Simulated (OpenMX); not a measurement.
## Energy of Mg along an even scaling of the cell

System: Mg (1 atom in the cell).
Method: Kohn-Sham DFT of a periodic cell, PBE, OpenMX 2013 PBE set, no spin polarisation (OpenMX 3.8.5).

The 7 runs differ only in the geometry, by an even scaling of the cell at fixed fractional positions. The structure derives from a Materials Project entry.

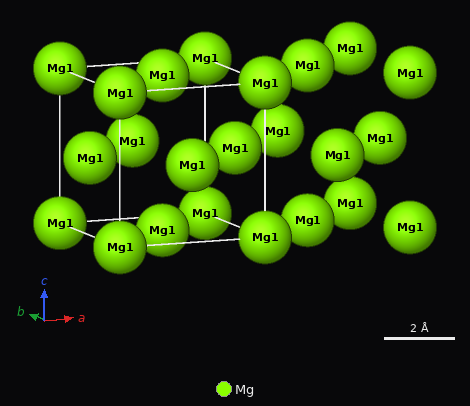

Figure 1. The structure of run 4 (spheres-only view of the cell 4 times as large as that of the calculation, set on its symmetry axes, repeated 2 × 1 × 1, seen slightly off an axis; atoms are numbered from 1 in the order of the input).

## Input of run 4
```
System.CurrrentDirectory             ./
System.Name                          Mg
DATA.PATH                            ./DFT_DATA13
level.of.stdout                      1
level.of.fileout                     0
Species.Number                       1
<Definition.of.Atomic.Species
  Mg  Mg7.0-s3p2d1           Mg_PBE13
Definition.of.Atomic.Species>

Atoms.Number                         1
Atoms.SpeciesAndCoordinates.Unit     FRAC
<Atoms.SpeciesAndCoordinates
    1  Mg    0.0000000000    0.0000000000    0.0000000000   4.000  4.000
Atoms.SpeciesAndCoordinates>

Atoms.UnitVectors.Unit               Ang
<Atoms.UnitVectors
     0.0000000000    2.2442560000    2.2442560000
     2.2442560000    0.0000000000    2.2442560000
     2.2442560000    2.2442560000    0.0000000000
Atoms.UnitVectors>

scf.XcType                           GGA-PBE
scf.SpinPolarization                 off
scf.ElectronicTemperature            580.226
scf.energycutoff                     260.0
scf.maxIter                          100
scf.EigenvalueSolver                 band
scf.Kgrid                            11 11 11
scf.Mixing.Type                      rmm-diisk
scf.Init.Mixing.Weight               0.05
scf.Min.Mixing.Weight                0.001
scf.Max.Mixing.Weight                0.3
scf.Mixing.History                   25
scf.Mixing.StartPulay                8
scf.criterion                        1.0e-8
scf.stress.tensor                    on
MD.Type                              nomd
```

Command:
```bash
openmx Mg.dat -nt 1 > Mg.std
```

Run 2 has the same physical settings and fractional positions; its lattice vectors (Å) are:
```
   0.000000    2.213924    2.213924
   2.213924    0.000000    2.213924
   2.213924    2.213924    0.000000
```

## Results, with one run withheld

```tsv
run	volume per atom (Å³)	free energy per atom, from the lowest run given (meV)
1	21.251	41.04
2	21.703	?
3	22.155	16.60
4	22.607	8.66
5	23.059	3.47
6	23.512	0.83
7	23.964	0.00
```

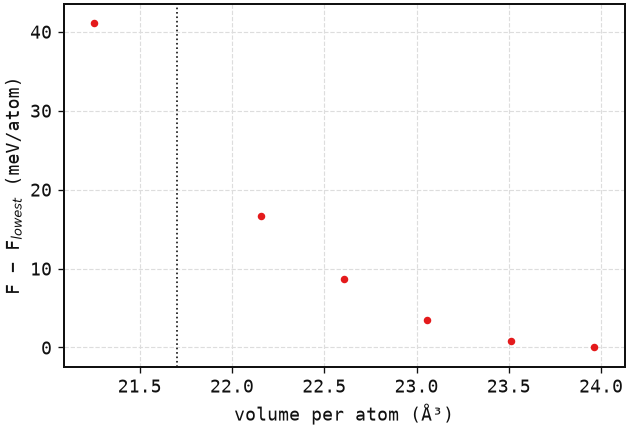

Figure 2. Free energy per atom of the runs given; the dotted line marks run 2.

What should run 2 give?

A cubic polynomial in V^(−2/3) (the Birch–Murnaghan form), fitted to the 6 runs given, misses them by at most 0.12 meV per atom. With x = V^(−2/3) − 0.12463 Å⁻², it reads F = 7.0905 + 3488.8 x + 4.3016e+05 x² + 33160 x³ (meV per atom). At run 2 it gives 27.21 meV per atom, and the run itself gives 27.23. The fit has its minimum at 23.885 Å³ per atom, where V d²F/dV² gives 37.3 GPa: the bulk modulus at this level, since symmetry fixes the shape and the positions.

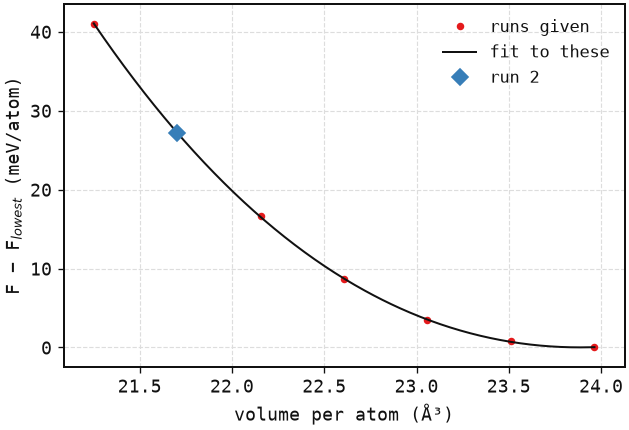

Figure 3. The fit and the withheld run.

## Some lines of the output (run 2)
```
[...]
  Cell_Volume =    146.458614308687 (Bohr^3)
        Total energy (Hartree) at MD = 1
   kloop=0
   kloop=1
   kloop=665
```

Notes: With a small basis of atomic orbitals these values can differ much from converged plane-wave results.

Cost: 7 timed runs behind this (PBE single point) took 16 to 18 s of wall time each (median 17 s), on one thread of Arm Neoverse V1. The hosts were shared with other jobs, which can slow a run.
